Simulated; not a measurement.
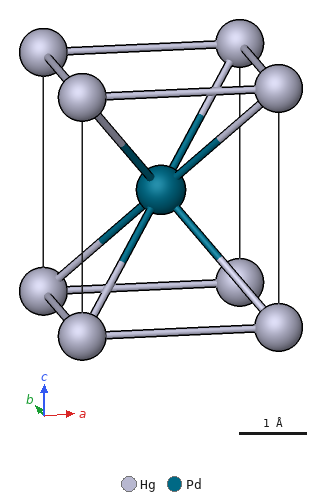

Lattice vibrations of crystalline HgPd, at the zone centre. The picture is a ball-and-stick view of the cell of the calculation, seen slightly off an axis.

Method: DFT PBEsol, scalar-relativistic, plane waves, PAW. (plane-wave cutoff 420 eV; k-point mesh 14 × 14 × 12; occupations fermi dirac; smearing width 0.15 eV; no spin polarisation)

The frequencies depend somewhat on the k-mesh and the smearing.

Give the spectrum at this point.

The calculation's cell holds 2 atoms, so there are 3 optical modes, in 2 levels. The optical modes span E_u + A₂u. No level is unstable.

| level | symmetry | frequency (cm⁻¹) | activity |
| --- | --- | --- | --- |
| 1 | E_u | 127 | infrared-active |
| 2 | A₂u | 167 | infrared-active |

The crystal is a metal, so free carriers screen the infrared response.

The displacement patterns (one member of each degenerate set):

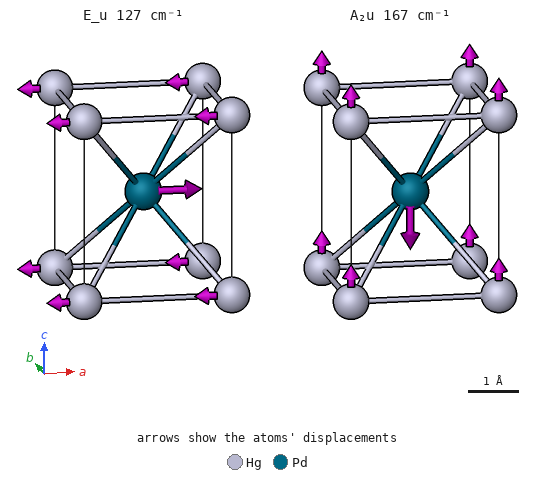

Cost: a run of the PBEsol phonon calculation behind this needed 2.7 min of wall time on one thread of Arm Neoverse V1, with a peak memory of 1.1 GiB. The host was shared with other jobs. The program was a development build.
